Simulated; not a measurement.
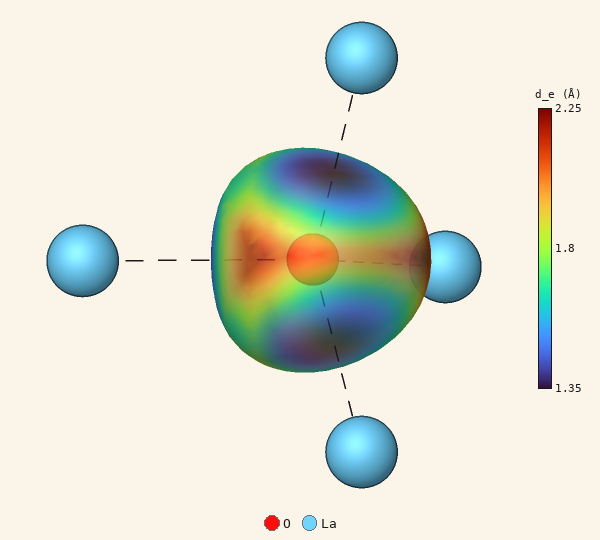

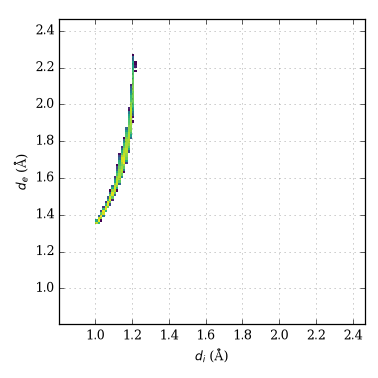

Hirshfeld surface computed for one O atom in LaCuSO (P4/nmm), coloured by d_e. Dashed lines lead to the closest neighbours outside. The second picture is its fingerprint plot, coloured by area on a logarithmic scale (dark little, yellow much).

The surface is where the fragment's share of the procrystal density (the sum of the densities of spherically averaged neutral Hartree-Fock atoms) equals one half. d_i and d_e are the distances from the surface to the nearest nucleus inside and outside. From Rb on the atoms have core potentials, so only their outer electrons count.

The cell is taken from the input geometry of an electronic-structure calculation (not necessarily at equilibrium).

```
O S La Cu
1.0
     3.99625    0.00000    0.00000
     0.00000    3.99625    0.00000
     0.00000    0.00000    8.51743
O S La Cu
2 2 2 2
Direct
  0.50000 0.50000 0.00000
  0.00000 0.00000 0.00000
  0.50000 0.00000 0.66100
  0.00000 0.50000 0.33900
  0.50000 0.00000 0.14780
  0.00000 0.50000 0.85220
  0.50000 0.50000 0.50000
  0.00000 0.00000 0.50000
```

### What is the shortest distance from the fragment to an atom outside it?

O–La, 2.36 Å.

### How is the surface shared among contacts (nearest atom inside ··· nearest atom outside)?

O···La 87 %, O···O 13 %. The surface faces 8 neighbours with more than 2 % of its area each: 4 La + 4 O.

### Give the size and shape of the surface.

It encloses about 6.2 Å³, has an area of about 16 Å² and a globularity of 0.99 (1 for a sphere).

### Where does the fingerprint reach closest to the origin?

The smallest d_i + d_e is about 2.4 Å, which belongs to the shortest contact, O···La at 2.36 Å; d_e runs from 1.35 to 2.25 Å.

The calculation behind this (8 atoms in its input) needed 14 s (wall time) on 2 threads (processor not recorded). The program was a development build.
